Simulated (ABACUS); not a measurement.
# Electronic-structure run, with input and output: InP (part 2 of 2)

InP (F-43m, 2 atoms in the cell); Kohn-Sham DFT of a periodic cell, MS2, SG15 ONCV 1.2 PBE, no spin polarisation (ABACUS 3.10.1); cutoff 1115.67 eV, 5×5×5 k-mesh, fermi-dirac of 0.05 eV. The structure derives from an entry of the Crystallography Open Database.

Geometry of the input (Å; fractional positions):
```
4.1444  0.0000  0.0000
2.0722  3.5891  0.0000
2.0722  1.1964  3.3838
In 0.0000  0.0000  0.0000
P  0.7500  0.7500  0.7500
```

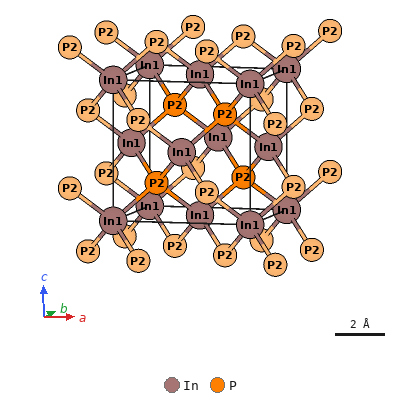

Figure 1. The structure (ball-and-stick view of the cell 4 times as large as that of the calculation, set on its symmetry axes, seen slightly off an axis; neighbours outside the cell are drawn fainter; atoms are numbered from 1 in the order of the input).

### The program's output, continued
```
 SETUP K-POINTS
                                    nspin = 1
                   Input type of k points = Monkhorst-Pack(Gamma)
                                   nkstot = 125
                       right hand lattice = 1
(for reciprocal lattice: )
                             BRAVAIS TYPE = 2
                     BRAVAIS LATTICE NAME = 02. Cubic I (body-centered)
                                    ibrav = 2
                       right hand lattice = 1
(for k-lattice: )
                             BRAVAIS TYPE = 2
                     BRAVAIS LATTICE NAME = 02. Cubic I (body-centered)
                                    ibrav = 2
                       right hand lattice = 1
                        ROTATION MATRICES = 48
                               nkstot_ibz = 10
K-POINTS REDUCTION ACCORDING TO SYMMETRY
     IBZ    DIRECT_X    DIRECT_Y    DIRECT_Z  WEIGHT  ibz2bz
       1  0.00000000  0.00000000  0.00000000  0.0080       0
       2  0.20000000  0.20000000  0.20000000  0.0640       1
       3  0.40000000  0.40000000  0.40000000  0.0640       2
       4  0.20000000  0.20000000  0.00000000  0.0480       6
       5  0.40000000  0.40000000  0.20000000  0.1920       7
       6 -0.40000000  0.40000000  0.40000000  0.1920       8
       7  0.40000000  0.20000000  0.20000000  0.0960       9
       8  0.40000000  0.40000000  0.00000000  0.0480      12
       9 -0.20000000  0.40000000  0.40000000  0.0960      13
      10 -0.40000000  0.40000000  0.20000000  0.1920      38

                               nkstot now = 10
[... K-POINTS DIRECT COORDINATES: 10 rows ...]

           k-point number in this process = 3
       minimum distributed K point number = 2
[... stars of the k points ...]

[... K-POINTS CARTESIAN COORDINATES: 3 rows ...]

[... K-POINTS DIRECT COORDINATES: 3 rows ...]

 SETUP PLANE WAVES FOR WAVE FUNCTIONS
     energy cutoff for wavefunc (unit:Ry) = 82
              fft grid for wave functions = [ 45, 45, 45 ]
                    number of plane waves = 4909
                         number of sticks = 379

 PARALLEL PW FOR WAVE FUNCTIONS
     PROC   COLUMNS(POT)             PW
        1            379           4909
 --------------- sum -------------------
        1            379           4909

 SETUP NONLOCAL PSEUDOPOTENTIALS IN PLANE WAVE BASIS
 In non-local projectors:
 projector 1 L=0
 projector 2 L=0
 projector 3 L=1
 projector 4 L=1
 projector 5 L=2
 projector 6 L=2
 P non-local projectors:
 projector 1 L=0
 projector 2 L=0
 projector 3 L=1
 projector 4 L=1
      TOTAL NUMBER OF NONLOCAL PROJECTORS = 26

 Init Non-Local PseudoPotential table :
 Init Non-Local-Pseudopotential done.

                                     npwx = 4285

 -------------------------------------------
 SELF-CONSISTENT
 -------------------------------------------
                                 init_chg = atomic

 PW ALGORITHM --------------- ION=   1  ELEC=   1--------------------------------
 Notice: Threshold on eigenvalues was too large.
 hsover_error=0.18 > DRHO=0.120566
 Origin diag ethr = 0.01
 New diag ethr = 0.000669812

 Density error is 0.116606392093
                          Error Threshold = 0.000669811680625
----------------------------------------------------------
     Energy           Rydberg                 eV
----------------------------------------------------------
 E_KohnSham     -115.8688628931      -1576.4767561272
 E_Harris       -116.9215828515      -1590.7997459600
 E_Fermi        0.7272797685         9.8951488921
----------------------------------------------------------

 PW ALGORITHM --------------- ION=   1  ELEC=   2--------------------------------

 Density error is 0.0164548827479
                          Error Threshold = 0.000647813289406
----------------------------------------------------------
     Energy           Rydberg                 eV
----------------------------------------------------------
 E_KohnSham     -116.0358895276      -1578.7492700744
 E_Harris       -115.2623426956      -1568.2246254894
 E_Fermi        0.7212879431         9.8136259246
----------------------------------------------------------

 PW ALGORITHM --------------- ION=   1  ELEC=   3--------------------------------

 Density error is 0.0036221422431
                          Error Threshold = 9.1416015266e-05
----------------------------------------------------------
     Energy           Rydberg                 eV
----------------------------------------------------------
 E_KohnSham     -116.0294173002      -1578.6612109032
 E_Harris       -115.7280341647      -1574.5606829789
 E_Fermi        0.7228799828         9.8352867366
----------------------------------------------------------

 PW ALGORITHM --------------- ION=   1  ELEC=   4--------------------------------

 Density error is 0.000799487778507
                          Error Threshold = 2.01230124617e-05
----------------------------------------------------------
     Energy           Rydberg                 eV
----------------------------------------------------------
 E_KohnSham     -116.0316112990      -1578.6910617877
 E_Harris       -116.2296035078      -1581.3848839873
 E_Fermi        0.7266586997         9.8866988173
----------------------------------------------------------

 PW ALGORITHM --------------- ION=   1  ELEC=   5--------------------------------

 Density error is 7.97497040023e-05
                          Error Threshold = 4.44159876948e-06
----------------------------------------------------------
     Energy           Rydberg                 eV
----------------------------------------------------------
 E_KohnSham     -116.0317748798      -1578.6932874182
 E_Harris       -116.0790971755      -1579.3371402822
 E_Fermi        0.7266476901         9.8865490234
----------------------------------------------------------

 PW ALGORITHM --------------- ION=   1  ELEC=   6--------------------------------

 Density error is 1.30490706774e-05
                          Error Threshold = 4.43053911124e-07
----------------------------------------------------------
     Energy           Rydberg                 eV
----------------------------------------------------------
 E_KohnSham     -116.0315186323      -1578.6898009924
 E_Harris       -116.0059448779      -1578.3418522132
 E_Fermi        0.7266309411         9.8863211419
----------------------------------------------------------

 PW ALGORITHM --------------- ION=   1  ELEC=   7--------------------------------

 Density error is 3.79146310029e-06
                          Error Threshold = 7.24948370965e-08
----------------------------------------------------------
     Energy           Rydberg                 eV
----------------------------------------------------------
 E_KohnSham     -116.0314713894      -1578.6891582201
 E_Harris       -116.0392093432      -1578.7944384821
 E_Fermi        0.7269449276         9.8905931477
----------------------------------------------------------

 PW ALGORITHM --------------- ION=   1  ELEC=   8--------------------------------

 Density error is 2.94948390235e-07
                          Error Threshold = 2.10636838905e-08
----------------------------------------------------------
     Energy           Rydberg                 eV
----------------------------------------------------------
 E_KohnSham     -116.0314910432      -1578.6894256241
 E_Harris       -116.0345317531      -1578.7307966046
 E_Fermi        0.7271644381         9.8935797412
----------------------------------------------------------

 PW ALGORITHM --------------- ION=   1  ELEC=   9--------------------------------

 Density error is 4.9782024455e-08
                          Error Threshold = 1.63860216797e-09
----------------------------------------------------------
     Energy           Rydberg                 eV
----------------------------------------------------------
 E_KohnSham     -116.0314950226      -1578.6894797659
 E_Harris       -116.0323321093      -1578.7008689146
 E_Fermi        0.7271513234         9.8934013064
----------------------------------------------------------

 PW ALGORITHM --------------- ION=   1  ELEC=  10--------------------------------

 Density error is 4.9828514477e-10
                          Error Threshold = 2.76566802528e-10
----------------------------------------------------------
     Energy           Rydberg                 eV
----------------------------------------------------------
 E_KohnSham     -116.0314941920      -1578.6894684657
 E_KS(sigma->0) -116.0314941847      -1578.6894683663
 E_Harris       -116.0313753405      -1578.6878514080
 E_band         -0.8725508159        -11.8716628904
 E_one_elec     -40.8460990023       -555.7396875034
 E_Hartree      30.1187094395        409.7860647840
 E_xc           -15.5837003759       -212.0271210363
 E_Ewald        -89.7204042388       -1220.7087245111
 E_entropy(-TS) -0.0000000146        -0.0000001989
 E_descf        0.0000000000         0.0000000000
 E_exx          0.0000000000         0.0000000000
 E_Fermi        0.7271479666         9.8933556353
----------------------------------------------------------

 charge density convergence is achieved
 final etot is -1578.6894685 eV
 EFERMI = 9.8933556353 eV

 STATE ENERGY(eV) AND OCCUPATIONS    NSPIN == 1
 1/3 kpoint (Cartesian) = 0.0000 0.0000 0.0000 (4279 pws)
       1       -4.69944      0.0160000
       2       -4.69944      0.0160000
       3       -4.69944      0.0160000
       4       -4.52484      0.0160000
       5       -4.52484      0.0160000
       6       -3.30555      0.0160000
       7        9.26005      0.0159999
       8        9.26005      0.0159999
       9        9.26005      0.0159999
      10        10.4717    1.51621e-07
      11        13.8386    8.62621e-37
      12        13.8386    8.62621e-37
      13        13.8386    8.62621e-37
      14        18.2283    6.41792e-75
      15        19.6139    5.91958e-87
      16        19.6139    5.91958e-87
      17        20.9799        0.00000
      18        20.9799        0.00000
      19        20.9799        0.00000

 2/3 kpoint (Cartesian) = 0.048258 0.027862 0.019701 (4285 pws)
       1       -4.81811       0.128000
       2       -4.67882       0.128000
       3       -4.67882       0.128000
       4       -4.52313       0.128000
       5       -4.52313       0.128000
       6       -2.77324       0.128000
       7        6.46321       0.128000
       8        8.82017       0.128000
       9        8.82017       0.128000
      10        11.5862    2.52923e-16
      11        14.4438    3.82506e-41
      12        14.4438    3.82506e-41
      13        14.6147    1.25279e-42
      14        18.5183    1.55483e-76
      15        18.5183    1.55483e-76
      16        19.0738    2.32682e-81
      17        21.2104        0.00000
      18        23.7960        0.00000
      19        23.7960        0.00000

 3/3 kpoint (Cartesian) = 0.096517 0.055724 0.039403 (4248 pws)
       1       -4.95183       0.128000
       2       -4.65488       0.128000
       3       -4.65488       0.128000
       4       -4.51017       0.128000
       5       -4.51017       0.128000
       6       -1.66684       0.128000
       7        3.73032       0.128000
       8        8.27980       0.128000
       9        8.27980       0.128000
      10        11.2937    8.79354e-14
      11        14.6247    1.02697e-42
      12        14.6247    1.02697e-42
      13        16.7153    7.12205e-61
      14        18.8219    3.58917e-79
      15        20.0100        0.00000
      16        20.0100        0.00000
      17        23.8287        0.00000
      18        24.1813        0.00000
      19        24.1813        0.00000

------------------------------------------------------------------------------------------
 TOTAL-FORCE (eV/Angstrom)
------------------------------------------------------------------------------------------
                       In1         0.0000000000         0.0000000000         0.0000000000
                        P1         0.0000000000         0.0000000000         0.0000000000
------------------------------------------------------------------------------------------

----------------------------------------------------------------
 TOTAL-STRESS (KBAR)
----------------------------------------------------------------
       332.4268721256         0.0000000000        -0.0000000000
         0.0000000000       332.4268721231        -0.0000000000
        -0.0000000000        -0.0000000000       332.4268721292
----------------------------------------------------------------
 TOTAL-PRESSURE: 332.426872 KBAR

 --------------------------------------------
 !FINAL_ETOT_IS -1578.6894684657136168 eV
 --------------------------------------------
```

### Key numbers

| quantity | value |
| --- | --- |
| outcome | converged |
| space group (tolerance 0.01 Å) | F-43m (216) |
| electrons treated | 18 |
| free energy | −1578.6895 eV |
| Fermi energy of the self-consistent step | 9.893 eV |
| gap on the k-point mesh | 1.21 eV |
| pressure | 33.24 GPa |
| largest force (length of the vector) | under 0.001 eV/Å |
| hardware | 4 threads of Intel Xeon (Granite Rapids), 12 GiB of memory available, shared host |

### Notes

The cell is under a pressure of 33 GPa at this level, so it is not at its volume of zero pressure.
